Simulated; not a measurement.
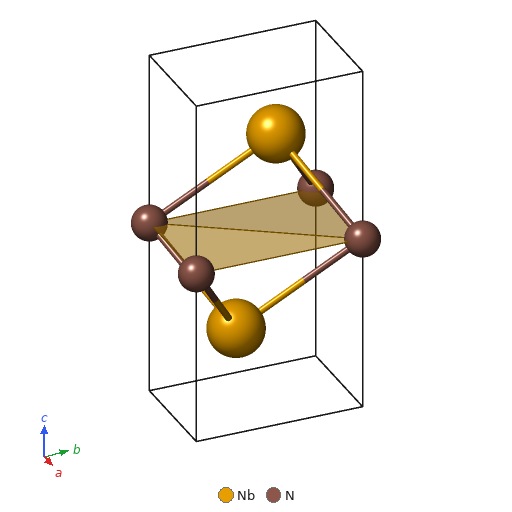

System: Nb₂N, space group P-3m1 (No. 164). The picture shows the conventional cell.

The given structure:
```
Nb N
1.0
     3.15742    0.00000    0.00000
    -1.57871    2.73441    0.00000
     0.00000    0.00000    4.85669
Nb N
2 1
Direct
  0.66667 0.33333 0.25242
  0.33333 0.66667 0.74758
  0.00000 0.00000 0.50000
```

How it was computed, with an electronic-structure code: volume and cell lengths of one structure relaxed by several density functionals; plane waves with PAW datasets, Γ-centred k mesh. All runs: no spin polarisation.

occupations Gaussian; smearing width 0.1 eV.

The space group named is that of the starting cell.

What does the calculation give for the volume by functional? The cases: PBE; PBE+D3(BJ); PBEsol.

PBE+D3(BJ) gives 13.413 Å³/atom, PBEsol 13.443 Å³/atom and PBE 13.806 Å³/atom.

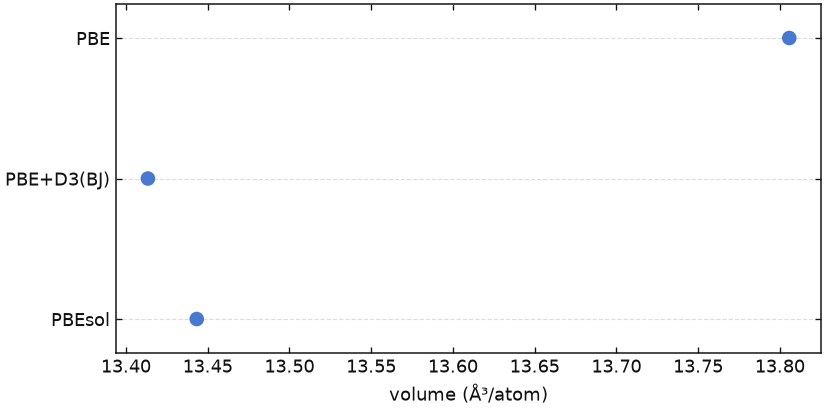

Note: no spin polarisation, a magnetic state may lie lower.

Run times: 3 of the runs behind this (inputs of 3 atoms) took 52 s to 2.3 min of wall time each, on 1 to 2 threads of Arm Neoverse N1 or Arm Neoverse V1. The hosts were shared, so the times are rough. The program was a development build.
